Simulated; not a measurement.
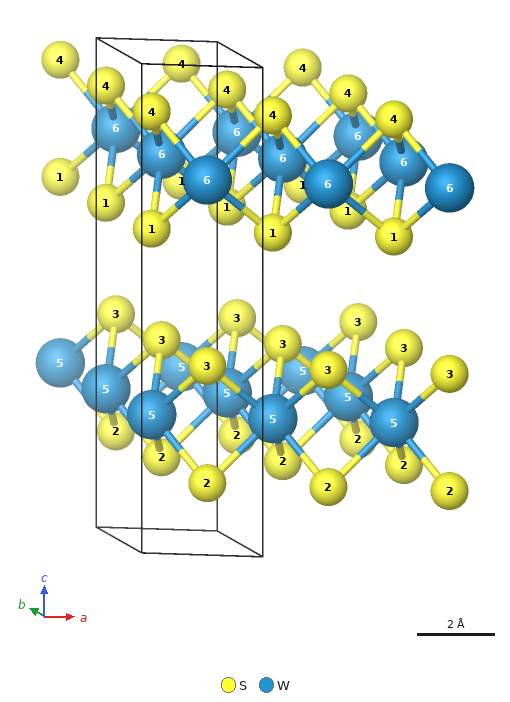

*The starting structure (ball-and-stick view of the cell of the calculation, repeated 3 × 3 × 1, seen slightly off an axis; atoms are numbered from 1 in the order of the input).*

Near neighbours in the crystal (not all of them lie inside the picture): S has 3 W at 2.41 Å; W has 6 S at 2.41 Å.

**WS2: geometry relaxation (part 1 of 2)**

- system: WS2 (P6₃/mmc, 6 atoms in the cell)
- method: DFT r2SCAN, scalar-relativistic, plane waves, PAW, no spin polarisation

The structure was made by swapping elements on the sites of another compound; it need not be a known phase. It belongs to a series of runs on one base structure; here: Mo -> W, Te -> S on all its sites, cell and atoms relaxed. Figures and captions count atoms from 1; the log counts them from 0 in places.

The program's output:
```
Engine: dft, x86_64-unknown-linux-gnu
Pseudopotentials: kind: paw
Pseudopotential: S, paw, valence charge 6, recommended cutoff 500 eV (meta_gga), S.paw
Pseudopotential: W, paw, valence charge 14, recommended cutoff 500 eV (meta_gga), W.paw
Functional definition: r2SCAN
  parameter k0 = 0.174
  parameter k1 = 0.065
  parameter a1 = 4.9479
  exchange = r2scan_x(k0 = k0, k1 = k1, a1 = a1)
  correlation = r2scan_c
Crystal: 6 atoms, lattice volume = 114.214 Å³
Basis set: ecut = 500 eV, 2897 PW (Γ), exchange–correlation on 96×96×384 points (64 copies of the dense FFT grid, shifted against one another)
Bands: 32, of which v1, the nominal top of the filled ones, is band 26 counted from 1 (25 counted from 0)
Symmetry: 24 space group operations
Space group: P63/mmc (ITA 194), of the structure as read, at distance tolerance 4.9e-5 Å
k-points: 38 of 288
Non-local potential: S, projectors of the file, l = 0: 2, l = 1: 2, l = 2: 2
Non-local potential: W, projectors of the file, l = 0: 3, l = 1: 2, l = 2: 2, l = 3: 1
PAW form: soft (Blöchl's): semilocal exchange-correlation on the pseudo side does not see the compensation charge
PAW frozen core: S, regenerated for the run's functional (the file was generated under x = pbe(κ = 0.804, μ = 0.2195149727645171), c = pbe(β = 0.06672455060314922))
PAW frozen core: W, regenerated for the run's functional (the file was generated under x = pbe(κ = 0.804, μ = 0.2195149727645171), c = pbe(β = 0.06672455060314922))
PAW one-centre angular grid: S, 302 points (default); XC on 160 Gauss nodes
PAW one-centre angular grid: W, 590 points (default); XC on 160 Gauss nodes
Initial density: superposition of atomic densities (neutral atoms: chi_scale 0, normalization atom), corrected by the library's trained network
Initial wavefunctions: pseudopotential atomic-orbital guess
Functional: x = r2scan, c = r2scan; τ floored in thin density (d = 2e-4 eV/Å³)
SCF iter   1: F=—  HF=-24423.163244 eV  |F-HF|=—  |Δ(HF+E_count)|=         —  Δρ=7.87e-3  dr2=5.62e-2  dr2_τ=1.67e-1  ethr=1.77e-3  ⟨swp⟩=6.7  Hψ=5826  notcnv=0
preconditioner: auto → Resta (q_TF=auto, 2.393 Å⁻¹)  ε∞=6.6  [insulator: Δε(μ)=1.361 eV  Ē_g=8.796 eV  σ=0.020 eV  W_gap=1.00  n_scr=26 (ndim 8)  ℏωp=20.8 eV  f_vac=0.051  D(μ)=0.00/eV (n_scr^D=0)  ε∞_Penn≈6.6]
SCF iter   2: F=—  HF=-24423.298037 eV  |F-HF|=—  |Δ(HF+E_count)|=   1.35e-1  Δρ=4.49e-3  dr2=1.38e-2  dr2_τ=2.62e-3  ethr=1.08e-4  ⟨swp⟩=2.8  Hψ=2458  notcnv=0  defer=57
SCF iter   3: F=—  HF=-24423.302149 eV  |F-HF|=—  |Δ(HF+E_count)|=   4.11e-3  Δρ=2.67e-3  dr2=3.34e-3  dr2_τ=3.76e-4  ethr=2.65e-5  ⟨swp⟩=2.1  Hψ=1684  notcnv=0  defer=57
SCF iter   4: F=—  HF=-24423.305812 eV  |F-HF|=—  |Δ(HF+E_count)|=   3.66e-3  Δρ=2.09e-4  dr2=5.05e-5  dr2_τ=6.16e-6  ethr=6.43e-6  ⟨swp⟩=2.0  Hψ=2200  notcnv=0  defer=57
SCF iter   5: F=—  HF=-24423.305829 eV  |F-HF|=—  |Δ(HF+E_count)|=   1.69e-5  Δρ=6.57e-5  dr2=1.13e-5  dr2_τ=4.86e-7  ethr=9.72e-8  ⟨swp⟩=2.1  Hψ=1770  notcnv=0  defer=57
SCF iter   6: F=—  HF=-24423.305832 eV  |F-HF|=—  |Δ(HF+E_count)|=   3.59e-6  Δρ=1.73e-5  dr2=7.91e-7  dr2_τ=1.80e-8  ethr=2.17e-8  ⟨swp⟩=2.0  Hψ=1787  notcnv=0  defer=57
SCF iter   7: F=-24423.305833 eV  HF=-24423.305833 eV  |F-HF|=6.98e-9  |Δ(HF+E_count)|=   2.75e-7  Δρ=3.62e-6  dr2=1.32e-8  dr2_τ=1.35e-9  ethr=1.92e-10  ⟨swp⟩=10.6  Hψ=5783  notcnv=0
SCF 1 converged in 7 iterations: F = -24423.305833 eV  dr2 = 1.32e-8
  greatest PAW one-centre occupation: 0.999 electrons in one spin orbital (limit 2), on the W atom at site 5 (counted from 0), in its partial waves of l = 0
relax step   1: F+E_penalty+E_count = -24423.30583265 eV  Δ(F+E_penalty+E_count) = +0.000e0 eV  max|allowed force component| = 4.901e-2 eV/Å  Δτ_max = 0.0000 Å  P = -0.051 GPa  Ω = 114.214 Å³  (7 SCF iters, dr2 threshold 1.00e-7 eV, accepted)
Crystal: 6 atoms, lattice volume = 115.132 Å³
Initial density: handed on by an earlier stage of this run
Initial wavefunctions: those handed on with the density
iter 1 solved again at ethr=5.61e-6 eV; its pass at ethr=3.10e-3 eV (dr2=2.92e-3 eV) is discarded
SCF iter   1: F=—  HF=-24423.300217 eV  |F-HF|=—  |Δ(HF+E_count)|=         —  Δρ=8.87e-4  dr2=2.14e-3  dr2_τ=3.87e-3  ethr=5.61e-6  ⟨swp⟩=2.0  Hψ=6427  notcnv=0
preconditioner: auto → Resta (q_TF=auto, 2.390 Å⁻¹)  ε∞=6.5  [insulator: Δε(μ)=1.303 eV  Ē_g=8.821 eV  σ=0.020 eV  W_gap=1.00  n_scr=26 (ndim 8)  ℏωp=20.8 eV  f_vac=0.059  D(μ)=0.00/eV (n_scr^D=0)  ε∞_Penn≈6.5]
SCF iter   2: F=—  HF=-24423.304122 eV  |F-HF|=—  |Δ(HF+E_count)|=   3.91e-3  Δρ=6.22e-4  dr2=4.39e-4  dr2_τ=3.94e-5  ethr=4.11e-6  ⟨swp⟩=2.0  Hψ=2128  notcnv=0
SCF iter   3: F=—  HF=-24423.304102 eV  |F-HF|=—  |Δ(HF+E_count)|=   1.99e-5  Δρ=2.67e-4  dr2=1.24e-4  dr2_τ=9.02e-6  ethr=8.44e-7  ⟨swp⟩=2.9  Hψ=1905  notcnv=0
SCF iter   4: F=—  HF=-24423.304100 eV  |F-HF|=—  |Δ(HF+E_count)|=   2.17e-6  Δρ=6.16e-5  dr2=1.11e-5  dr2_τ=2.90e-7  ethr=2.39e-7  ⟨swp⟩=2.2  Hψ=1763  notcnv=0
SCF iter   5: F=—  HF=-24423.304100 eV  |F-HF|=—  |Δ(HF+E_count)|=   5.71e-7  Δρ=1.69e-5  dr2=6.03e-7  dr2_τ=3.76e-8  ethr=2.13e-8  ⟨swp⟩=2.1  Hψ=1727  notcnv=0
SCF iter   6: F=-24423.304101 eV  HF=-24423.304101 eV  |F-HF|=1.58e-8  |Δ(HF+E_count)|=   2.88e-7  Δρ=4.37e-6  dr2=3.10e-8  dr2_τ=1.14e-9  ethr=6.96e-10  ⟨swp⟩=6.2  Hψ=5264  notcnv=0
SCF 2 converged in 6 iterations: F = -24423.304101 eV  dr2 = 3.10e-8
relax step   2: F+E_penalty+E_count = -24423.30410065 eV  Δ(F+E_penalty+E_count) = +1.732e-3 eV  max|allowed force component| = 7.545e-2 eV/Å  Δτ_max = 0.0113 Å  P = -0.140 GPa  Ω = 115.132 Å³  energy of the carried Pulay correction = -2.364e-4 eV  (6 SCF iters, dr2 threshold 3.62e-7 eV, rejected (line search))
Crystal: 6 atoms, lattice volume = 114.496 Å³
iter 1 solved again at ethr=3.22e-6 eV; its pass at ethr=3.10e-3 eV (dr2=1.68e-3 eV) is discarded
SCF iter   1: F=—  HF=-24423.304591 eV  |F-HF|=—  |Δ(HF+E_count)|=         —  Δρ=5.75e-4  dr2=1.23e-3  dr2_τ=1.78e-3  ethr=3.22e-6  ⟨swp⟩=2.0  Hψ=6411  notcnv=0
preconditioner: auto → Resta (q_TF=auto, 2.392 Å⁻¹)  ε∞=6.6  [insulator: Δε(μ)=1.360 eV  Ē_g=8.829 eV  σ=0.020 eV  W_gap=1.00  n_scr=26 (ndim 8)  ℏωp=20.8 eV  f_vac=0.051  D(μ)=0.00/eV (n_scr^D=0)  ε∞_Penn≈6.6]
SCF iter   2: F=—  HF=-24423.306170 eV  |F-HF|=—  |Δ(HF+E_count)|=   1.58e-3  Δρ=4.00e-4  dr2=1.95e-4  dr2_τ=2.54e-5  ethr=2.36e-6  ⟨swp⟩=2.1  Hψ=2067  notcnv=0
SCF iter   3: F=—  HF=-24423.306158 eV  |F-HF|=—  |Δ(HF+E_count)|=   1.20e-5  Δρ=1.80e-4  dr2=5.94e-5  dr2_τ=3.66e-6  ethr=3.76e-7  ⟨swp⟩=2.6  Hψ=1857  notcnv=0
SCF iter   4: F=—  HF=-24423.306157 eV  |F-HF|=—  |Δ(HF+E_count)|=   9.95e-7  Δρ=4.20e-5  dr2=4.72e-6  dr2_τ=1.15e-7  ethr=1.14e-7  ⟨swp⟩=2.0  Hψ=1719  notcnv=0
SCF iter   5: F=—  HF=-24423.306159 eV  |F-HF|=—  |Δ(HF+E_count)|=   1.99e-6  Δρ=1.07e-5  dr2=1.87e-7  dr2_τ=1.49e-8  ethr=9.07e-9  ⟨swp⟩=2.2  Hψ=1832  notcnv=0
SCF iter   6: F=—  HF=-24423.306159 eV  |F-HF|=—  |Δ(HF+E_count)|=   1.26e-7  Δρ=2.99e-6  dr2=1.41e-8  dr2_τ=4.24e-10  ethr=3.59e-10  ⟨swp⟩=2.3  Hψ=1968  notcnv=0
SCF iter   7: F=—  HF=-24423.306159 eV  |F-HF|=—  |Δ(HF+E_count)|=   1.17e-8  Δρ=5.15e-7  dr2=3.35e-10  dr2_τ=1.51e-11  ethr=2.72e-11  ⟨swp⟩=2.0  Hψ=1859  notcnv=0
SCF iter   8: F=-24423.306159 eV  HF=-24423.306159 eV  |F-HF|=2.55e-11  |Δ(HF+E_count)|=  2.55e-10  Δρ=1.02e-7  dr2=1.07e-11  dr2_τ=1.75e-12  ethr=1.00e-12  ⟨swp⟩=5.1  Hψ=4616  notcnv=0
SCF 3 converged in 8 iterations: F = -24423.306159 eV  dr2 = 1.07e-11
relax step   3: F+E_penalty+E_count = -24423.30615896 eV  Δ(F+E_penalty+E_count) = -3.263e-4 eV  max|allowed force component| = 7.035e-3 eV/Å  Δτ_max = 0.0049 Å  P = +0.060 GPa  Ω = 114.496 Å³  energy of the carried Pulay correction = -7.277e-5 eV  (8 SCF iters, accepted)
Initial wavefunctions: pseudopotential atomic-orbital guess (no wavefunctions were taken with the density)
iter 1 solved again at ethr=2.44e-7 eV; its pass at ethr=3.10e-3 eV (dr2=1.27e-4 eV) is discarded
SCF iter   1: F=—  HF=-24423.306228 eV  |F-HF|=—  |Δ(HF+E_count)|=         —  Δρ=1.01e-5  dr2=5.12e-9  dr2_τ=3.28e-8  ethr=2.44e-7  ⟨swp⟩=3.9  Hψ=9371  notcnv=0
eigensolver tolerance schedule: the retry pair's looser diagonalisation over-reported the residual by 24767.17 of it (diagonalisation noise at an unbounded share of the residual, at the tolerance the schedule requests for it); recorded, not acted on — ethr = c·dr2/N_el stays at c = 1.0e-1
preconditioner: auto → Resta (q_TF=auto, 2.392 Å⁻¹)  ε∞=6.6  [insulator: Δε(μ)=1.370 eV  Ē_g=8.830 eV  σ=0.020 eV  W_gap=1.00  n_scr=26 (ndim 8)  ℏωp=20.8 eV  f_vac=0.053  D(μ)=0.00/eV (n_scr^D=0)  ε∞_Penn≈6.6]
SCF iter   2: F=—  HF=-24423.306229 eV  |F-HF|=—  |Δ(HF+E_count)|=   1.36e-6  Δρ=5.14e-6  dr2=1.34e-9  dr2_τ=9.15e-9  ethr=9.84e-12  ⟨swp⟩=4.3  Hψ=3532  notcnv=0
SCF iter   3: F=—  HF=-24423.306229 eV  |F-HF|=—  |Δ(HF+E_count)|=   5.61e-8  Δρ=1.50e-6  dr2=1.23e-10  dr2_τ=7.80e-10  ethr=1.00e-12  ⟨swp⟩=4.4  Hψ=5526  notcnv=0
SCF iter   4: F=-24423.306229 eV  HF=-24423.306229 eV  |F-HF|=7.28e-12  |Δ(HF+E_count)|=   4.96e-9  Δρ=7.41e-8  dr2=7.79e-12  dr2_τ=2.18e-12  ethr=1.00e-12  ⟨swp⟩=4.0  Hψ=4019  notcnv=0
SCF 4 converged in 4 iterations: F = -24423.306229 eV  dr2 = 7.79e-12
relax step   4: F+E_penalty+E_count = -24423.30622949 eV  Δ(F+E_penalty+E_count) = -7.053e-5 eV  max|allowed force component| = 7.032e-3 eV/Å  Δτ_max = 0.0000 Å  P = +0.060 GPa  Ω = 114.496 Å³  stress off target by 7.22e-2 GPa  SCF on the basis re-selected at this cell (its energy is not comparable with the rows above)  (4 SCF iters)
```

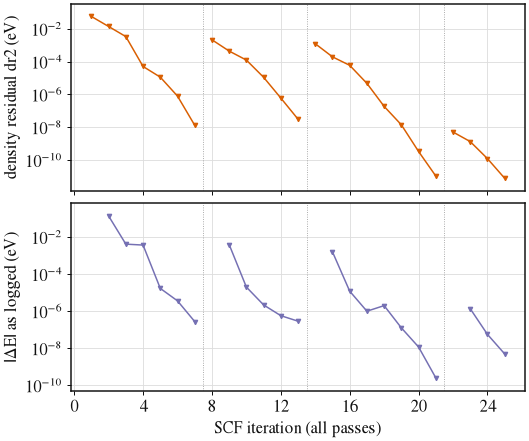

*Convergence of the self-consistent field: density residual dr2 and size of the energy change against the SCF iteration. The dotted lines part the SCF passes of the relaxation: geometry steps, rejected trials and re-solves on a re-selected basis.*

The passes take 7, 6, 8 and 4 iterations.

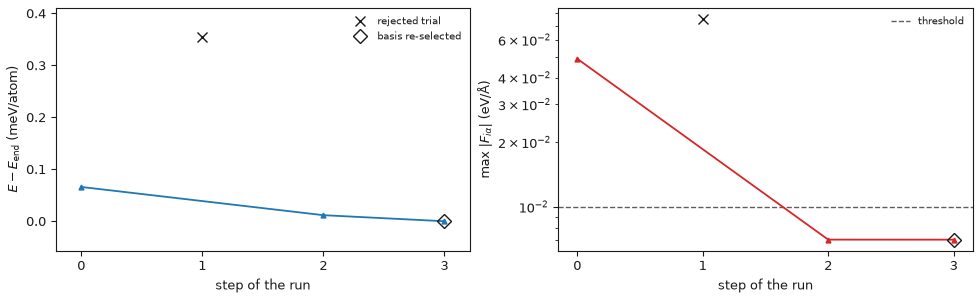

*Progress of the relaxation, step by step (the first geometry is step 0 here and step 1 in the log).*

Over 2 geometry steps the energy falls by 0.1 meV per atom. Largest force component: 0.049 eV/Å at the start, 0.007 eV/Å at the end. Pressure: −0.05 GPa at the start and 0.06 GPa at the end. The line search rejected the trial step at point 1 (counted from 0) and went back. The largest moves relative to the cell, 0.005 Å, are those of S1, S2, S3 and S4. W stays in place. The volume changes by +0.2 %, with a = b 3.179 → 3.181 Å (+0.1 %), c 13.051 → 13.063 Å (+0.1 %). The space group stays P6_3/mmc (No. 194). A last SCF at the same geometry on a re-selected plane-wave basis shifts the energy by next to nothing (0.0 meV per atom). (Atoms are counted from 1 in the order of the input.)

Timing: the r2SCAN cell relaxation behind this (6 atoms in its input) took 2.9 min of wall time on one thread of Intel Xeon at 2.5 GHz (Skylake/Cascade Lake), with a peak memory of 0.7 GiB. The command was `dft run input.yaml --threads 1 --pin off --max-ram 2560MiB --backend cpu --events-out ev --progress --plain --runs-dir out`. The host was shared, and the program was a development build.
